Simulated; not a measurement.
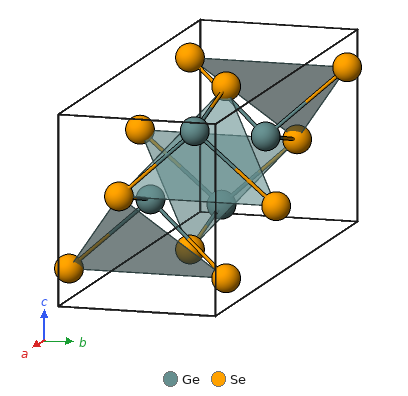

An orthographic polyhedral view of the structure, slightly off an axis. The edges of the conventional unit cell are marked. A few atoms beyond the faces are included.

GeSe, space group Pnma (No. 62), a = 11.239 Å, b = 3.794 Å, c = 4.527 Å, α = 90.00°, β = 90.00°, γ = 90.00°. Its origin is a structure listed in the Materials Project. The cell was then strained or its atoms displaced on purpose. The program was used for an electronic-structure calculation on it.

This one geometry was computed with an electronic-structure code (DFT, plane waves, PAW) at three levels of theory: HSE06, r2SCAN and PBE. It was relaxed with r2SCAN and then strained.

**Which level gives the highest pressure at this volume, and what does that say about its equilibrium volume?**

Highest: PBE (2.2 GPa), which points to the largest equilibrium volume. Lowest, with the smallest volume: HSE06 (0.3 GPa) and r2SCAN (0.8 GPa). Levels within 0.5 GPa of each other can't be told apart.

**How does the band gap change with the level of theory?**

PBE: a gap of 0.74 eV, direct; r2SCAN: a gap of 0.95 eV, direct; HSE06: a gap of 1.26 eV, direct.

**Collect the results in a table.**

| level | cutoff (eV) | k-mesh of the run's cell | gap (eV) | pressure (GPa) |
| --- | --- | --- | --- | --- |
| HSE06 | 420 | 2×4×4 | 1.26 | 0.3 |
| r2SCAN | 500 | 2×6×6 | 0.95 | 0.8 |
| PBE | 420 | 2×6×6 | 0.74 | 2.2 |

Gaps are taken on the k-mesh, the band path or extra points of each run.

Wall time of the runs with 8 atoms in the input: PBE single point, 10 s on 2 threads; r2SCAN single point, 21 s on 2 threads; HSE06 single point, 69 s on one NVIDIA H100 GPU, with 2 threads. They ran on 2 threads of AMD EPYC 7R13 (Zen 3), plus one NVIDIA H100 GPU for one of the runs. Each time covers all that its run computed. The hosts were shared with other jobs. The program was a development build.
